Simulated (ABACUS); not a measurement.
## Electronic-structure run of VO2 (part 2 of 3)

Continued. System: VO2 (3 atoms in the cell). Method: Kohn-Sham DFT of a periodic cell, PBE, SG15 ONCV 1.2 PBE, spin-polarised (ABACUS 3.10.1); cutoff 1360.57 eV, 9×9×6 k-mesh, fermi-dirac of 0.05 eV, collinear spins. The structure derives from a Materials Project entry.

Geometry of the input (Å; fractional positions):
```
2.5121  -1.5336  0.0000
2.5121  1.5336  0.0000
-1.5529  0.0000  4.8032
V  0.0000  0.0000  0.0000
O  0.2617  0.2617  0.7989
O  0.7383  0.7383  0.2011
```

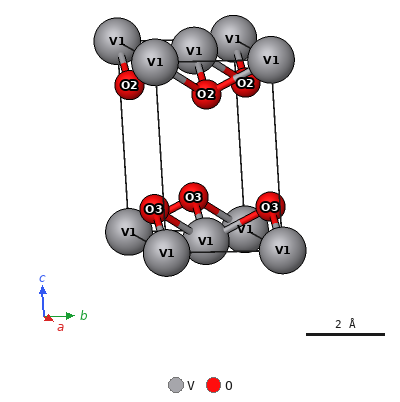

The structure (ball-and-stick view of the cell 2 times as large as that of the calculation, set on its symmetry axes, seen slightly off an axis; atoms are numbered from 1 in the order of the input).

Output, continued
```
 SETUP EXTENDED REAL SPACE GRID FOR GRID INTEGRATION
                          real space grid = [ 36, 36, 64 ]
                 big cell numbers in grid = [ 9, 9, 16 ]
             meshcell numbers in big cell = [ 4, 4, 4 ]
                        extended fft grid = [ 13, 13, 13 ]
                dimension of extened grid = [ 36, 36, 43 ]
                            UnitCellTotal = 75
              Atom number in sub-FFT-grid = 3
    Local orbitals number in sub-FFT-grid = 93
                                ParaV.nnr = 80939
                                 init_chg = atomic

 LCAO ALGORITHM --------------- ION=   1  ELEC=   1--------------------------------
          total magnetism (Bohr mag/cell) = 1
       absolute magnetism (Bohr mag/cell) = 1.06903
                        nelec for spin up = 13
                      nelec for spin down = 12

 Density error is 0.164617148333
----------------------------------------------------------
     Energy           Rydberg                 eV
----------------------------------------------------------
 E_KohnSham     -205.8490345567      -2800.7197977696
 E_Harris       -210.7826300361      -2867.8448079167
 E_Fermi        0.6679852897         9.0884061204
----------------------------------------------------------

 LCAO ALGORITHM --------------- ION=   1  ELEC=   2--------------------------------
          total magnetism (Bohr mag/cell) = 0.824919
       absolute magnetism (Bohr mag/cell) = 1.06952
                        nelec for spin up = 12.9125
                      nelec for spin down = 12.0875

 Density error is 0.133217548885
----------------------------------------------------------
     Energy           Rydberg                 eV
----------------------------------------------------------
 E_KohnSham     -205.9916067032      -2802.6595913381
 E_Harris       -197.7695029230      -2690.7921303807
 E_Fermi        0.4751043710         6.4641265900
----------------------------------------------------------

 LCAO ALGORITHM --------------- ION=   1  ELEC=   3--------------------------------
          total magnetism (Bohr mag/cell) = 0.999999
       absolute magnetism (Bohr mag/cell) = 1.0726
                        nelec for spin up = 13
                      nelec for spin down = 12

 Density error is 0.0592937918139
----------------------------------------------------------
     Energy           Rydberg                 eV
----------------------------------------------------------
 E_KohnSham     -206.3202236902      -2807.1306548208
 E_Harris       -208.6864591736      -2839.3249402056
 E_Fermi        0.6000507166         8.1641088347
----------------------------------------------------------

 LCAO ALGORITHM --------------- ION=   1  ELEC=   4--------------------------------
          total magnetism (Bohr mag/cell) = 0.999999
       absolute magnetism (Bohr mag/cell) = 1.12472
                        nelec for spin up = 13
                      nelec for spin down = 12

 Density error is 0.0379777750238
----------------------------------------------------------
     Energy           Rydberg                 eV
----------------------------------------------------------
 E_KohnSham     -206.3240812410      -2807.1831394925
 E_Harris       -207.4828729369      -2822.9493093516
 E_Fermi        0.5718426471         7.7803183606
----------------------------------------------------------

 LCAO ALGORITHM --------------- ION=   1  ELEC=   5--------------------------------
          total magnetism (Bohr mag/cell) = 0.999999
       absolute magnetism (Bohr mag/cell) = 1.14208
                        nelec for spin up = 13
                      nelec for spin down = 12

 Density error is 0.0337522999108
----------------------------------------------------------
     Energy           Rydberg                 eV
----------------------------------------------------------
 E_KohnSham     -206.3225264948      -2807.1619860853
 E_Harris       -207.2314251551      -2819.5281867699
 E_Fermi        0.5664851123         7.7074253601
----------------------------------------------------------

 LCAO ALGORITHM --------------- ION=   1  ELEC=   6--------------------------------
          total magnetism (Bohr mag/cell) = 0.999998
       absolute magnetism (Bohr mag/cell) = 1.17175
                        nelec for spin up = 13
                      nelec for spin down = 12

 Density error is 0.0235457721598
----------------------------------------------------------
     Energy           Rydberg                 eV
----------------------------------------------------------
 E_KohnSham     -206.3174684975      -2807.0931685012
 E_Harris       -207.0573738581      -2817.1600973869
 E_Fermi        0.5621677877         7.6486851450
----------------------------------------------------------

 LCAO ALGORITHM --------------- ION=   1  ELEC=   7--------------------------------
          total magnetism (Bohr mag/cell) = 0.999993
       absolute magnetism (Bohr mag/cell) = 1.2257
                        nelec for spin up = 13
                      nelec for spin down = 12

 Density error is 0.00674930941017
----------------------------------------------------------
     Energy           Rydberg                 eV
----------------------------------------------------------
 E_KohnSham     -206.3200594745      -2807.1284205520
 E_Harris       -206.3139661199      -2807.0455162096
 E_Fermi        0.5500361579         7.4836258533
----------------------------------------------------------

 LCAO ALGORITHM --------------- ION=   1  ELEC=   8--------------------------------
          total magnetism (Bohr mag/cell) = 0.999998
       absolute magnetism (Bohr mag/cell) = 1.23959
                        nelec for spin up = 13
                      nelec for spin down = 12

 Density error is 0.00459751724151
----------------------------------------------------------
     Energy           Rydberg                 eV
----------------------------------------------------------
 E_KohnSham     -206.3200443651      -2807.1282149778
 E_Harris       -206.2124537041      -2805.6643689364
 E_Fermi        0.5474696932         7.4487073099
----------------------------------------------------------

 LCAO ALGORITHM --------------- ION=   1  ELEC=   9--------------------------------
          total magnetism (Bohr mag/cell) = 0.999998
       absolute magnetism (Bohr mag/cell) = 1.2431
                        nelec for spin up = 13
                      nelec for spin down = 12

 Density error is 0.00237384396221
----------------------------------------------------------
     Energy           Rydberg                 eV
----------------------------------------------------------
 E_KohnSham     -206.3200957096      -2807.1289135555
 E_Harris       -206.2279934894      -2805.8757985625
 E_Fermi        0.5483488817         7.4606692826
----------------------------------------------------------

 LCAO ALGORITHM --------------- ION=   1  ELEC=  10--------------------------------
          total magnetism (Bohr mag/cell) = 0.999999
       absolute magnetism (Bohr mag/cell) = 1.24811
                        nelec for spin up = 13
                      nelec for spin down = 12

 Density error is 0.00200870594454
----------------------------------------------------------
     Energy           Rydberg                 eV
----------------------------------------------------------
 E_KohnSham     -206.3200704495      -2807.1285698742
 E_Harris       -206.1831248884      -2805.2653299284
 E_Fermi        0.5471719063         7.4446557108
----------------------------------------------------------

 LCAO ALGORITHM --------------- ION=   1  ELEC=  11--------------------------------
          total magnetism (Bohr mag/cell) = 0.999999
       absolute magnetism (Bohr mag/cell) = 1.24549
                        nelec for spin up = 13
                      nelec for spin down = 12

 Density error is 0.000918665652983
----------------------------------------------------------
     Energy           Rydberg                 eV
----------------------------------------------------------
 E_KohnSham     -206.3200647240      -2807.1284919748
 E_Harris       -206.2523248090      -2806.2068431498
 E_Fermi        0.5484362586         7.4618581071
----------------------------------------------------------

 LCAO ALGORITHM --------------- ION=   1  ELEC=  12--------------------------------
          total magnetism (Bohr mag/cell) = 0.999999
       absolute magnetism (Bohr mag/cell) = 1.24102
                        nelec for spin up = 13
                      nelec for spin down = 12

 Density error is 0.000362991455862
----------------------------------------------------------
     Energy           Rydberg                 eV
----------------------------------------------------------
 E_KohnSham     -206.3200754549      -2807.1286379767
 E_Harris       -206.3217318234      -2807.1511740268
 E_Fermi        0.5497830796         7.4801825466
----------------------------------------------------------

 LCAO ALGORITHM --------------- ION=   1  ELEC=  13--------------------------------
          total magnetism (Bohr mag/cell) = 0.999999
       absolute magnetism (Bohr mag/cell) = 1.24084
                        nelec for spin up = 13
                      nelec for spin down = 12

 Density error is 0.000134294872118
----------------------------------------------------------
     Energy           Rydberg                 eV
----------------------------------------------------------
 E_KohnSham     -206.3200759520      -2807.1286447396
 E_Harris       -206.3164885990      -2807.0798362991
 E_Fermi        0.5497691541         7.4799930803
----------------------------------------------------------

 LCAO ALGORITHM --------------- ION=   1  ELEC=  14--------------------------------
          total magnetism (Bohr mag/cell) = 0.999999
       absolute magnetism (Bohr mag/cell) = 1.24071
                        nelec for spin up = 13
                      nelec for spin down = 12

 Density error is 6.998996917e-05
----------------------------------------------------------
     Energy           Rydberg                 eV
----------------------------------------------------------
 E_KohnSham     -206.3200760365      -2807.1286458900
 E_Harris       -206.3179952514      -2807.1003353561
 E_Fermi        0.5498185483         7.4806651229
----------------------------------------------------------

 LCAO ALGORITHM --------------- ION=   1  ELEC=  15--------------------------------
          total magnetism (Bohr mag/cell) = 0.999999
       absolute magnetism (Bohr mag/cell) = 1.24068
                        nelec for spin up = 13
                      nelec for spin down = 12

 Density error is 3.45196965794e-05
----------------------------------------------------------
     Energy           Rydberg                 eV
----------------------------------------------------------
 E_KohnSham     -206.3200760624      -2807.1286462427
 E_Harris       -206.3192665243      -2807.1176319118
 E_Fermi        0.5498637549         7.4812801901
----------------------------------------------------------

 LCAO ALGORITHM --------------- ION=   1  ELEC=  16--------------------------------
          total magnetism (Bohr mag/cell) = 0.999999
       absolute magnetism (Bohr mag/cell) = 1.24068
                        nelec for spin up = 13
                      nelec for spin down = 12

 Density error is 7.31135110415e-06
----------------------------------------------------------
     Energy           Rydberg                 eV
----------------------------------------------------------
 E_KohnSham     -206.3200760644      -2807.1286462691
 E_Harris       -206.3200269002      -2807.1279773565
 E_Fermi        0.5498892734         7.4816273873
----------------------------------------------------------

 LCAO ALGORITHM --------------- ION=   1  ELEC=  17--------------------------------
          total magnetism (Bohr mag/cell) = 0.999999
       absolute magnetism (Bohr mag/cell) = 1.24067
                        nelec for spin up = 13
                      nelec for spin down = 12

 Density error is 3.68546160749e-06
----------------------------------------------------------
     Energy           Rydberg                 eV
```

Time and hardware: the PBE band structure behind this (3 atoms in its input) took 62 s (wall time) on 4 MPI ranks of Intel Xeon Platinum 8375C (Ice Lake). The command was `OMP_NUM_THREADS=1 mpirun -np 4 abacus > log`. The host was shared with other jobs.
